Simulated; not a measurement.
Run report: Ru, geometry relaxation (part 2 of 2)

The same run, continued: Ru (slab, 12 atoms in the cell); DFT PBE+D3(BJ), scalar-relativistic, plane waves, PAW, no spin polarisation; cutoff 420 eV, 6×6×1 k-mesh, Gaussian smearing of 0.1 eV. The structure derives from an entry of the Crystallography Open Database. The input holds or restrains some coordinates.

Geometry of the input (Å; fractional positions):
```
5.3952  0.0000  0.0000
-2.6976  4.6724  0.0000
0.0000  0.0000  21.2658
Ru 0.1667  0.3333  0.3997
Ru 0.1667  0.8333  0.3997
Ru 0.6667  0.3333  0.3997
Ru 0.6667  0.8333  0.3997
Ru 0.3333  0.1667  0.5000
Ru 0.3333  0.6667  0.5000
Ru 0.8333  0.1667  0.5000
Ru 0.8333  0.6667  0.5000
Ru 0.1667  0.3333  0.6003
Ru 0.1667  0.8333  0.6003
Ru 0.6667  0.3333  0.6003
Ru 0.6667  0.8333  0.6003
```

Output, continued:
```
--- Per-component energies (eV) ---
  E_band       = -4417.527616
  E_kinetic    = 6163.467423
  E_local      = -256483.338506  (includes V_loc(G=0)·N_el)
  E_nonlocal   = 4124.173150
  E_hartree    = 123650.239897
  E_xc         = -2277.160413
  E_vxc        = -2857.507184  (∫ρ·V_xc dr)
  E_paw        = -41531.631804  (= ΣΔE_a)
  E_vpaw       = -2664.808135  (= ΣTr[D̂ρ^β])
  E_aug_tail   = -0.002245  (compensation charges beyond the density's cutoff)
  E_efield     = 0.000000  (sawtooth field / dipole correction)
  E_vefield    = -0.000017  (∫n·V_field dr)
  E_ewald      = 95817.909897
  E_disp       = -4.954005  (pairwise vdW)
  E_smearing   = -0.038824  (= −TS)
  E_closure    = 0.000000  (closes the sum)
  Σ components = -70541.335430   (vs F -70541.335430, Δ=0.00e0)
--- Forces (eV/Å), atoms counted from 1 ---
  atom   1  Ru    -0.00000000    -0.00000000    -0.00026114
  atom   2  Ru    -0.00000000    -0.00000000    -0.00026114
  atom   3  Ru    -0.00000000     0.00000000    -0.00026114
  atom   4  Ru    -0.00000000    -0.00000000    -0.00026114
  atom   5  Ru    -0.00000000     0.00000000     0.00003484
  atom   6  Ru    -0.00000000     0.00000000     0.00003484
  atom   7  Ru    -0.00000000     0.00000000     0.00003484
  atom   8  Ru    -0.00000000     0.00000000     0.00003484
  atom   9  Ru    -0.00000000    -0.00000000     0.00022933
  atom  10  Ru    -0.00000000    -0.00000000     0.00022933
  atom  11  Ru    -0.00000000    -0.00000000     0.00022933
  atom  12  Ru    -0.00000000    -0.00000000     0.00022933
  max |Σ_I F_I| component: 1.21e-5 eV/Å
--- Band table (eV; the first three rows and the last of 7) ---
  k-point 0: bands = ["-69.7133", "-69.5900", "-69.5900", "-69.5900", "-69.0847", "-69.0696", "-68.9746", "-68.9746", "-68.9746", "-68.9731", "-68.9731", "-68.9731", "-40.1076", "-40.1076", "-40.1076", "-39.9883", "-39.8262", "-39.8262", "-39.8262", "-39.4703", "-39.4703", "-39.4703", "-39.3819", "-39.3819", "-39.3819", "-39.2727", "-39.2727", "-39.2263", "-39.2263", "-39.2263", "-39.1262", "-38.9604", "-38.9604", "-38.9604", "-38.9362", "-38.9362", "-38.9362", "-38.8421", "-38.8156", "-38.8156", "-38.8156", "-38.7886", "-38.7886", "-38.7886", "-38.6347", "-38.6347", "-38.6246", "-38.6246", "-3.6553", "-2.5440", "-2.5440", "-2.5440", "-2.4080", "-2.2677", "-2.2677", "-2.2677", "-1.9660", "-1.8135", "-1.8135", "-1.8135", "-0.9073", "-0.9073", "-0.9073", "-0.2896", "-0.2896", "-0.2896", "0.6934", "0.6934", "0.8142", "0.8142", "0.8142", "0.9767", "0.9767", "0.9767", "1.1589", "1.1589", "1.2219", "1.3956", "1.7990", "1.7990", "2.3053", "2.3053", "2.3053", "2.9951", "2.9951", "3.0671", "3.0671", "3.0671", "3.3576", "3.6414", "3.6414", "3.6414", "4.2462", "4.2462", "4.2462", "4.3623", "4.3623", "4.8963", "4.8963", "4.9116", "4.9645", "4.9645", "4.9645", "5.0051", "5.0051", "5.0051", "5.7030", "5.7030", "5.7030", "5.7116", "5.7116", "5.7116", "6.8114", "6.8114", "6.8114", "6.8313"]
  k-point 1: bands = ["-69.7051", "-69.5984", "-69.5900", "-69.5900", "-69.0774", "-69.0632", "-68.9821", "-68.9796", "-68.9746", "-68.9746", "-68.9731", "-68.9731", "-40.0789", "-40.0789", "-40.0574", "-39.9725", "-39.8238", "-39.8157", "-39.8157", "-39.5104", "-39.5104", "-39.4573", "-39.3506", "-39.3489", "-39.3489", "-39.3335", "-39.2862", "-39.2150", "-39.2150", "-39.2136", "-39.0935", "-38.9631", "-38.9631", "-38.9442", "-38.9405", "-38.9318", "-38.9318", "-38.8557", "-38.8366", "-38.8366", "-38.8186", "-38.8186", "-38.8037", "-38.7778", "-38.6768", "-38.6754", "-38.6470", "-38.6357", "-3.4049", "-2.4457", "-2.3183", "-2.3183", "-2.2018", "-2.1376", "-2.1376", "-2.1183", "-1.7154", "-1.7145", "-1.6537", "-1.6537", "-0.7814", "-0.6977", "-0.6977", "-0.2347", "-0.1813", "-0.1813", "0.4694", "0.5053", "0.5053", "0.7318", "0.8847", "0.8926", "1.0409", "1.1796", "1.1928", "1.1928", "1.2710", "1.5517", "1.7541", "1.9944", "2.0654", "2.0654", "2.0710", "2.8162", "2.8162", "2.8428", "2.9447", "3.0370", "3.0373", "3.3070", "3.3180", "3.3180", "3.8062", "3.9540", "3.9832", "3.9832", "4.3208", "4.7085", "4.7085", "4.7099", "4.7099", "4.7321", "4.8383", "4.8611", "4.9541", "4.9752", "4.9752", "5.3567", "5.4268", "5.4268", "5.5161", "5.6163", "5.9879", "6.3430", "7.1482", "7.1482"]
  k-point 2: bands = ["-69.6828", "-69.6211", "-69.5901", "-69.5901", "-69.0574", "-69.0456", "-69.0023", "-68.9973", "-68.9747", "-68.9747", "-68.9731", "-68.9731", "-40.0081", "-40.0081", "-39.9299", "-39.9185", "-39.8348", "-39.7943", "-39.7943", "-39.5967", "-39.5967", "-39.5188", "-39.4216", "-39.3228", "-39.2763", "-39.2763", "-39.2007", "-39.1845", "-39.1845", "-39.1514", "-39.0483", "-38.9765", "-38.9765", "-38.9660", "-38.9250", "-38.9250", "-38.9111", "-38.8949", "-38.8901", "-38.8901", "-38.8790", "-38.8790", "-38.8173", "-38.7709", "-38.7663", "-38.7480", "-38.6804", "-38.6659", "-2.7559", "-2.2128", "-1.8308", "-1.8308", "-1.7239", "-1.7158", "-1.7158", "-1.6993", "-1.4882", "-1.2684", "-1.2684", "-1.1418", "-0.4471", "-0.1528", "-0.1196", "-0.1196", "-0.0229", "-0.0229", "0.0544", "0.0869", "0.0869", "0.1345", "0.9024", "1.1267", "1.2131", "1.4233", "1.4315", "1.4485", "1.4485", "1.4575", "1.4924", "1.5316", "1.5316", "1.8287", "2.1583", "2.1727", "2.1727", "2.5533", "2.5700", "2.7306", "2.7306", "2.7458", "2.7870", "2.7870", "2.8119", "2.9463", "2.9942", "3.7180", "4.0072", "4.0175", "4.0175", "4.1556", "4.2264", "4.2747", "4.2982", "4.2982", "4.5859", "4.8137", "4.8137", "4.8508", "5.0732", "5.2914", "5.3177", "5.3177", "5.7446", "7.6049", "7.6049", "7.7609"]
  k-point 6: bands = ["-69.6366", "-69.6366", "-69.6366", "-69.5745", "-69.0162", "-69.0162", "-69.0162", "-69.0094", "-69.0094", "-69.0094", "-68.9609", "-68.9608", "-39.9007", "-39.8490", "-39.8490", "-39.8490", "-39.8356", "-39.7818", "-39.7818", "-39.7818", "-39.7512", "-39.4507", "-39.4507", "-39.4507", "-39.1677", "-39.1649", "-39.1216", "-39.0675", "-39.0675", "-39.0675", "-39.0669", "-39.0669", "-39.0669", "-39.0079", "-39.0043", "-38.9727", "-38.9727", "-38.9727", "-38.8972", "-38.8759", "-38.8759", "-38.8759", "-38.7713", "-38.7713", "-38.7713", "-38.7680", "-38.7680", "-38.7680", "-1.6245", "-1.6067", "-1.6067", "-1.6067", "-1.0876", "-1.0876", "-1.0876", "-1.0821", "-1.0821", "-1.0821", "-0.9389", "-0.5717", "-0.5717", "-0.5717", "-0.5511", "-0.4469", "-0.3344", "0.4327", "0.4327", "0.4327", "0.4849", "0.4849", "0.4849", "0.8373", "0.8373", "0.8373", "0.9335", "0.9335", "0.9335", "1.1382", "1.4813", "1.5124", "1.5390", "1.5420", "1.5638", "1.5638", "1.5638", "2.1484", "2.1484", "2.1484", "2.4940", "2.4940", "2.4940", "2.6654", "2.9681", "2.9681", "2.9681", "3.8589", "3.8589", "3.8589", "4.1526", "4.1526", "4.1526", "4.2148", "4.2622", "4.3603", "4.3603", "4.3603", "4.3739", "4.6928", "4.6928", "4.6928", "4.9345", "5.5457", "5.5457", "5.5457", "7.3490", "7.3490"]
--- Relaxed structure (4 steps of the walk, 4 accepted, 0 SCFs on fresh bases) ---
  F+E_penalty+E_count = -70541.33542955 eV   max|allowed force component| = 2.293e-4 eV/Å
  atoms:
    - { symbol: Ru, position: [0.1666666666666667, 0.33333333333333337, 0.3997024710000001] }
    - { symbol: Ru, position: [0.1666666666666667, 0.8333333333333334, 0.3997024710000001] }
    - { symbol: Ru, position: [0.6666666666666667, 0.33333333333333337, 0.3997024710000001] }
    - { symbol: Ru, position: [0.6666666666666667, 0.8333333333333334, 0.3997024710000001] }
    - { symbol: Ru, position: [0.3333333333333335, 0.16666666666666663, 0.49707988171025874] }
    - { symbol: Ru, position: [0.33333333333333354, 0.6666666666666667, 0.49707988171025874] }
    - { symbol: Ru, position: [0.8333333333333334, 0.16666666666666666, 0.49707988171025874] }
    - { symbol: Ru, position: [0.8333333333333335, 0.6666666666666667, 0.49707988171025874] }
    - { symbol: Ru, position: [0.1666666666666667, 0.33333333333333337, 0.5944574555017017] }
    - { symbol: Ru, position: [0.1666666666666667, 0.8333333333333334, 0.5944574555017017] }
    - { symbol: Ru, position: [0.6666666666666667, 0.33333333333333337, 0.5944574555017017] }
    - { symbol: Ru, position: [0.6666666666666667, 0.8333333333333334, 0.5944574555017017] }
```

Trajectory as extended XYZ (Å, eV, eV/Å), 4 frames, from step=1 to step=4:
```
12
Lattice="5.3952 0.0000 0.0000 -2.6976 4.6724 0.0000 0.0000 0.0000 21.2658" Properties=species:S:1:pos:R:3:forces:R:3 step=1 energy=-70541.12731
Ru    0.0000    1.5575    8.5000    0.0000   0.0000   0.8092
Ru   -1.3488    3.8936    8.5000    0.0000   0.0000   0.8092
Ru    2.6976    1.5575    8.5000    0.0000   0.0000   0.8092
Ru    1.3488    3.8936    8.5000    0.0000   0.0000   0.8092
Ru    1.3488    0.7787   10.6329    0.0000   0.0000  -0.0001
Ru    0.0000    3.1149   10.6329    0.0000   0.0000  -0.0001
Ru    4.0464    0.7787   10.6329    0.0000   0.0000  -0.0001
Ru    2.6976    3.1149   10.6329    0.0000   0.0000  -0.0001
Ru    0.0000    1.5575   12.7658    0.0000   0.0000  -0.8095
Ru   -1.3488    3.8936   12.7658    0.0000   0.0000  -0.8095
Ru    2.6976    1.5575   12.7658    0.0000   0.0000  -0.8095
Ru    1.3488    3.8936   12.7658    0.0000   0.0000  -0.8095
12
Lattice="5.3952 0.0000 0.0000 -2.6976 4.6724 0.0000 0.0000 0.0000 21.2658" Properties=species:S:1:pos:R:3:forces:R:3 step=2 energy=-70541.25801
Ru    0.0000    1.5575    8.5000    0.0000   0.0000  -0.4628
Ru   -1.3488    3.8936    8.5000    0.0000   0.0000  -0.4628
Ru    2.6976    1.5575    8.5000    0.0000   0.0000  -0.4628
Ru    1.3488    3.8936    8.5000    0.0000   0.0000  -0.4628
Ru    1.3488    0.7787   10.5418    0.0000   0.0000  -0.1558
Ru    0.0000    3.1149   10.5418    0.0000   0.0000  -0.1558
Ru    4.0464    0.7787   10.5418    0.0000   0.0000  -0.1558
Ru    2.6976    3.1149   10.5418    0.0000   0.0000  -0.1558
Ru    0.0000    1.5575   12.5706    0.0000   0.0000   0.6182
Ru   -1.3488    3.8936   12.5706    0.0000   0.0000   0.6182
Ru    2.6976    1.5575   12.5706    0.0000   0.0000   0.6182
Ru    1.3488    3.8936   12.5706    0.0000   0.0000   0.6182
12
Lattice="5.3952 0.0000 0.0000 -2.6976 4.6724 0.0000 0.0000 0.0000 21.2658" Properties=species:S:1:pos:R:3:forces:R:3 step=3 energy=-70541.33503
Ru    0.0000    1.5575    8.5000    0.0000   0.0000  -0.0116
Ru   -1.3488    3.8936    8.5000    0.0000   0.0000  -0.0116
Ru    2.6976    1.5575    8.5000    0.0000   0.0000  -0.0116
Ru    1.3488    3.8936    8.5000    0.0000   0.0000  -0.0116
Ru    1.3488    0.7787   10.5705    0.0000   0.0000  -0.0371
Ru    0.0000    3.1149   10.5705    0.0000   0.0000  -0.0371
Ru    4.0464    0.7787   10.5705    0.0000   0.0000  -0.0371
Ru    2.6976    3.1149   10.5705    0.0000   0.0000  -0.0371
Ru    0.0000    1.5575   12.6374    0.0000   0.0000   0.0494
Ru   -1.3488    3.8936   12.6374    0.0000   0.0000   0.0494
Ru    2.6976    1.5575   12.6374    0.0000   0.0000   0.0494
Ru    1.3488    3.8936   12.6374    0.0000   0.0000   0.0494
12
Lattice="5.3952 0.0000 0.0000 -2.6976 4.6724 0.0000 0.0000 0.0000 21.2658" Properties=species:S:1:pos:R:3:forces:R:3 step=4 energy=-70541.33543
Ru    0.0000    1.5575    8.5000    0.0000   0.0000  -0.0003
Ru   -1.3488    3.8936    8.5000    0.0000   0.0000  -0.0003
Ru    2.6976    1.5575    8.5000    0.0000   0.0000  -0.0003
Ru    1.3488    3.8936    8.5000    0.0000   0.0000  -0.0003
Ru    1.3488    0.7787   10.5708    0.0000   0.0000   0.0000
Ru    0.0000    3.1149   10.5708    0.0000   0.0000   0.0000
Ru    4.0464    0.7787   10.5708    0.0000   0.0000   0.0000
Ru    2.6976    3.1149   10.5708    0.0000   0.0000   0.0000
Ru    0.0000    1.5575   12.6416    0.0000   0.0000   0.0002
Ru   -1.3488    3.8936   12.6416    0.0000   0.0000   0.0002
Ru    2.6976    1.5575   12.6416    0.0000   0.0000   0.0002
Ru    1.3488    3.8936   12.6416    0.0000   0.0000   0.0002
```

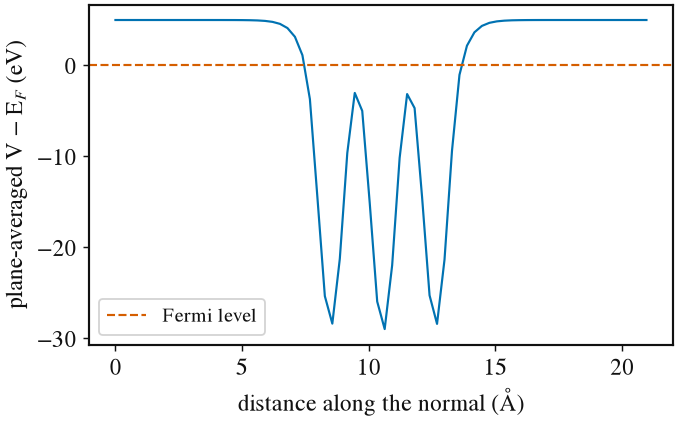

Fig. 1: Plane average of the electrostatic potential energy of an electron across the cell, from the Fermi level. The vacuum level lies 4.96 eV above the Fermi level.

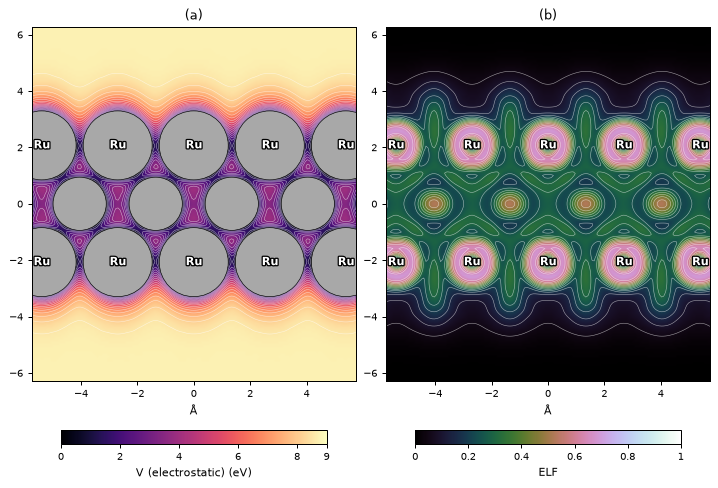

Fig. 2: (a) electrostatic potential (local pseudopotential plus Hartree) felt by an electron; (b) electron localisation function on the (100) plane of the calculation cell, a cut from vacuum to vacuum. Grey discs, where drawn, cover atomic cores. Ru–Ru (2.70 Å): the ELF is about 0.30 at the midpoint (no shared electron pair). The strong features right at Ru lie inside the PAW spheres (semicore, d or f shells) and say nothing about bonding. The fields are those of the smooth PAW valence density.

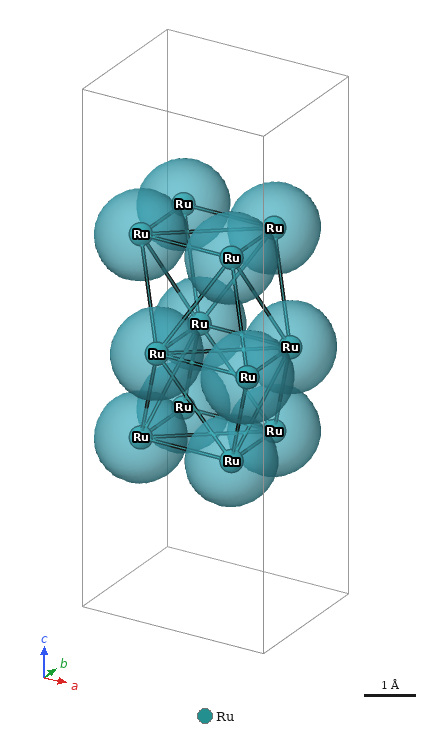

Fig. 3: Isosurface of the valence electron density at 1 e/Å³ (cyan), seen slightly off an axis. Sticks mark near contacts. At this value the density breaks into separate islands; it holds about 75 % of the electrons treated as valence (semicore included). It is pinched off along the Ru–Ru (2.59 Å) and Ru–Ru (2.70 Å) contacts. On the grid the lowest density along these lines, outside the cores, is 0.48 e/Å³ (Ru–Ru, 2.59 Å) and 0.39 e/Å³ (Ru–Ru, 2.70 Å).

Summary:

| quantity | value |
| --- | --- |
| outcome | converged under the restraints of the input |
| electrons treated | 192 |
| free energy | −70541.3354 eV |
| work function, top face | 4.96 eV |
| work function, bottom face | 4.96 eV |
| Fermi energy | 3.817 eV |
| gap on the k-point mesh | none (metallic) |
| final volume | 536.08 Å³ |
| work function (upper face) | 4.96 eV |
| largest force (length of the vector) at the end, held atoms and coordinates included | under 0.001 eV/Å |
| wall time | 89 s (CPU time 2.9 min) |
| peak memory | 1.1 GiB |
